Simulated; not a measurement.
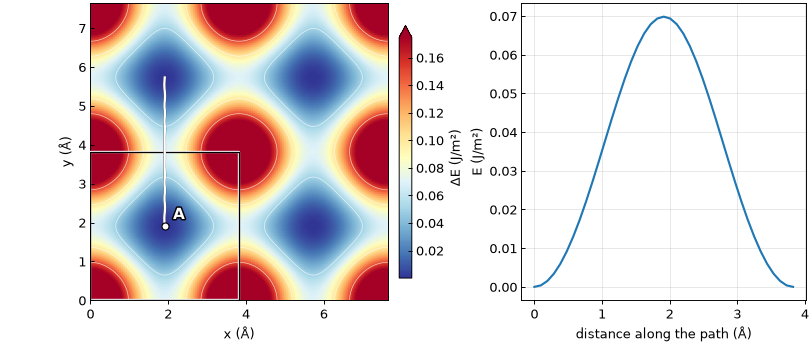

A bilayer of two SnO sheets (8 atoms in the cell). The upper layer of a bilayer is slid over the lower one; relaxed at each slide: nothing; the origin of the map has Sn5 above Sn4; the distance between the facing planes is held at 3.80 Å. Places are given modulo a cell vector. The map is drawn in real space over the plane of the slide. The scan uses an 8 × 8 grid; 15 points were computed and 49 follow by symmetry. All energies are given in J/m² relative to the lowest grid point. At a held distance the lowest stacking need not be the one that binds best once the distance relaxes. Theory: DFT PBE+D3(BJ), scalar-relativistic, plane waves, PAW. Settings: cutoff 420 eV, k-mesh 7×7×1, gaussian smearing 0.05 eV, no spin polarisation.

The picture shows a smooth colour map with a few white contour lines, a line along the lowest path, the outline of one cell of the 2 × 2 shown, one colour for all values above the top of the scale, the energy along the path at the right, the start A. Between grid points the surface is interpolated.

Q: Describe the path and its barrier.

A: The easiest path leads from the well at (4/8, 4/8) of the cell vectors to its copy one period on. Its highest point lies about 0.07 J/m² above the bottom of the first well on the interpolated surface, at (4/8, 0/8) of the cell vectors. This is the barrier on the constrained surface; relaxing the other coordinates would change it.

PAW datasets: the set soft_1.

Timing: a run of the calculation behind this (8 atoms in its input) took 3.7 min of wall time on 2 threads of Intel Xeon 6975P-C (Granite Rapids). The command was `dft run input.yaml --threads 2 --pin off --max-ram 6144MiB --backend cpu --events-out ev --progress --plain --runs-dir out`. The host was shared with other jobs. The program was a development build.
